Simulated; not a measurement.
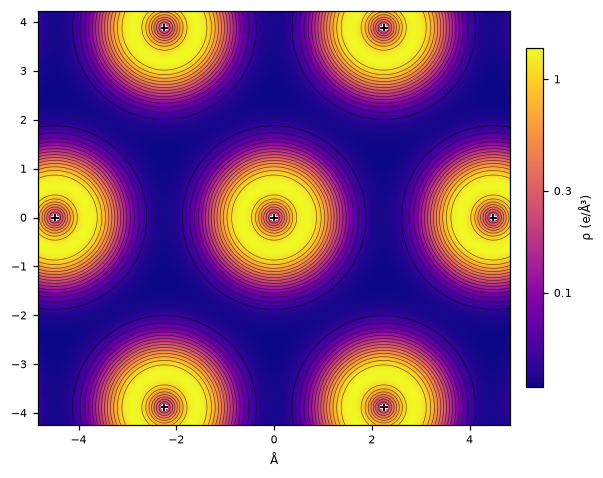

The valence electron density on a plane through atoms (crosses mark nuclei in the plane).

All numbers below come from DFT PBE, scalar-relativistic, plane waves, PAW.

Candidates:
A. Ba, a = 6.34 Å, b = 6.34 Å, c = 6.34 Å, α = 90.00°, β = 90.00°, γ = 90.00°. Space group Fm-3m; a cell that goes back to a database of computed crystals (as listed there, or changed since), not necessarily the ambient phase.
B. Ba16H (cell with a defect), a = 10.99 Å, b = 10.99 Å, c = 10.99 Å, α = 109.47°, β = 109.47°, γ = 109.47°. Computed without spin polarisation.
C. Ti18C (cell with a defect), a = 7.28 Å, b = 7.28 Å, c = 7.28 Å, α = 65.98°, β = 65.98°, γ = 65.98°. Computed without spin polarisation.

Question: Which system is this?

Answer: Candidate A: Ba on the (111) plane of the conventional cell, which holds Ba. Ba–Ba (4.49 Å): ρ at the midpoint is about 0.04 e/Å³.

Wall-clock times: PBE cell relaxation, 6.6 s on one thread of Intel Xeon 6975P-C (Granite Rapids); PBE relaxation (2 runs, 17 to 19 atoms), 4.2 to 21 min each on 4 threads of Arm Neoverse V1. This isn't a like-for-like benchmark. The hosts were shared, so the times are rough. The program was a development build.
